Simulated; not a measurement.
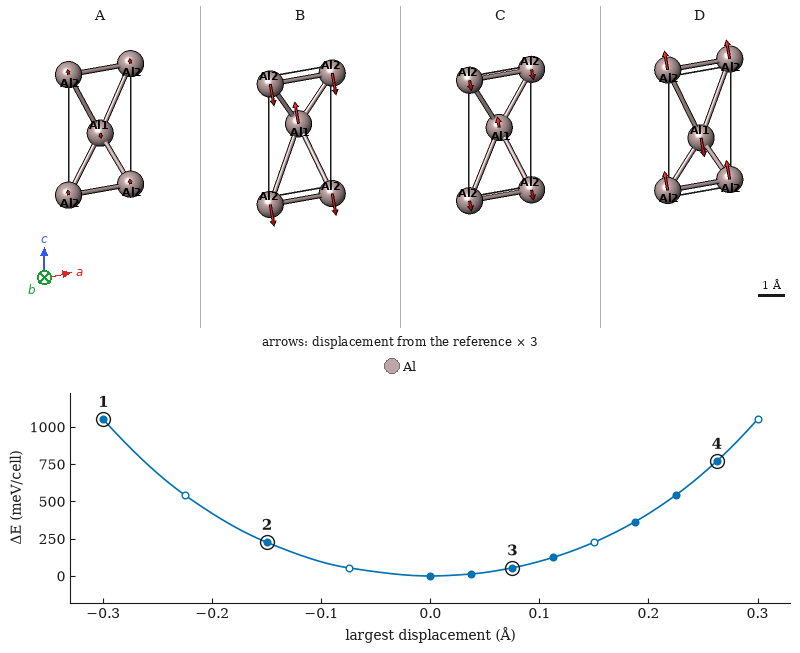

Energy scan for a crystal of Al (Fm-3m), in which a normal mode of wave vector (0, 0, 1/2) of the primitive cell, folded into a doubled cell, is frozen in with the cell fixed, the amplitude being the largest displacement of an atom. The frames are shuffled; the numbered points of the plot belong to them. Hollow markers are points alike by symmetry, not computed again. Style: ball-and-stick. Shown: the cell of the calculation, along the b axis. Red arrows: displacements from the reference.

Computed with DFT PBEsol, scalar-relativistic, plane waves, PAW. Settings: plane-wave cutoff 420 eV; k-point mesh 18 × 18 × 20; occupations gaussian; smearing width 0.15 eV; no spin polarisation. Energies (free energies at the smearing named) are counted from the cell as listed in its source, which wasn't relaxed.

### Which frame belongs to which numbered point?

Point 1 is frame B (the amplitude −0.30 Å, 1051 meV/cell); 2 is frame C (the amplitude −0.15 Å, 226 meV/cell); 3 is frame A (the amplitude 0.075 Å, 55 meV/cell); 4 is frame D (the amplitude 0.2625 Å, 769 meV/cell). The harmonic wavenumber of the mode is 312 cm⁻¹, a stable vibration. Of the computed points the lowest is at the amplitude 0.00 Å, 0 meV/cell. At the ends of the scan the energy is 1051 meV/cell (−0.30 Å) and 1051 meV/cell (0.30 Å). The well is symmetric. At the highest point the shortest interatomic distance is 2.40 Å, against 2.86 Å in the reference. The distortion takes the space group from Fm-3m to R-3m.

Wall time of the runs, where recorded: PBEsol single point (9 runs, 2 atoms), 13 to 17 s each; PBEsol phonon run, 72 s. They ran on 2 threads of Arm Neoverse V1. Launch command: `dft run input.yaml --threads 2 --pin off --max-ram 5120MiB --backend cpu --events-out ev --progress --plain --runs-dir out`. Each time covers all that its run computed. The hosts were shared, so the times are rough. The program was a development build.
